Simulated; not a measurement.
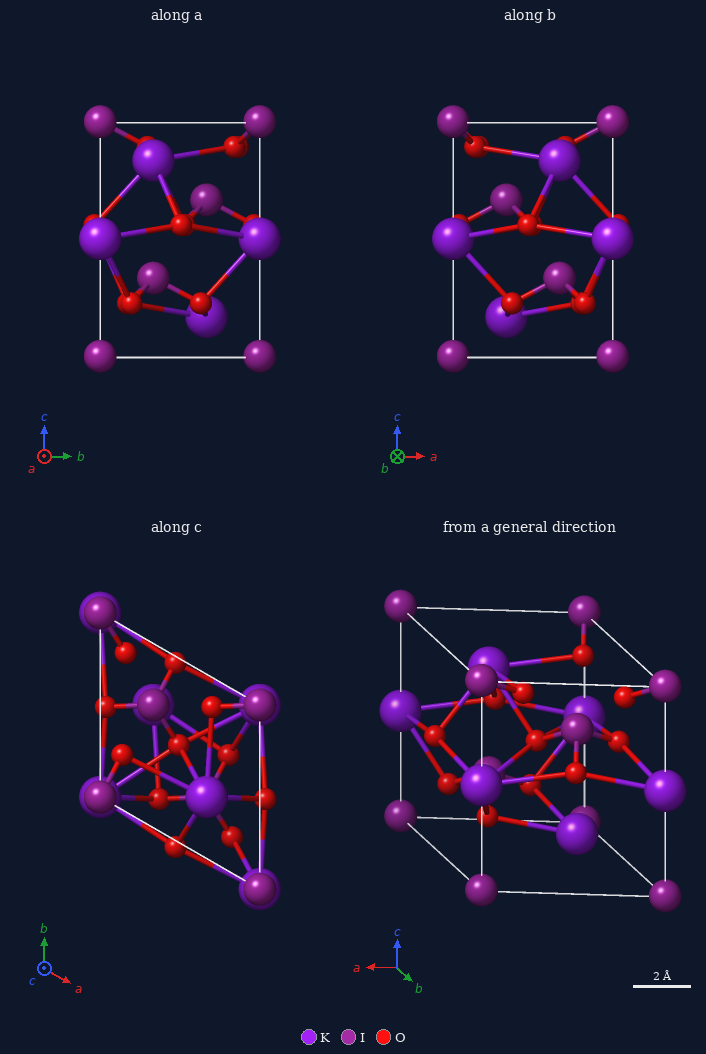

A ball-and-stick picture of a crystal structure, seen along the a axis, along the b axis, along the c axis and from a general direction. Thin lines show the conventional unit cell, with boundary atoms drawn in all their periodic places.

The cell measures a = 6.49 Å, b = 6.49 Å, c = 8.27 Å, α = 90.00°, β = 90.00°, γ = 120.00°.

Find the formula by counting the atoms in the cell.

KIO3. The cell holds 3 K, 3 I, 9 O, counting shared atoms by their share.

Lattice type?

Rhombohedral (trigonal R) lattice; the crystal system is trigonal.

Identify the space group.

R3 (No. 146), with K on 3a, I on 3a and O on 9b.

The model was built from a structure listed in the Materials Project. Earlier steps of the study may have refined or changed the cell and positions. A calculation with the program used it as input.

At this level of theory the cell isn't at rest (stretched, at -6 GPa and force components up to 1.9 eV/Å), so its distances can differ from those at equilibrium, the more so the softer the solid.

Timing: the PBE single point behind this (5 atoms in its input) took 4.2 s of wall time on one thread (processor not recorded). The command was `dft run input.yaml --threads 1 --pin off --max-ram 1331MiB --backend cpu --events-out ev --progress --plain --runs-dir out`. The program was a development build.
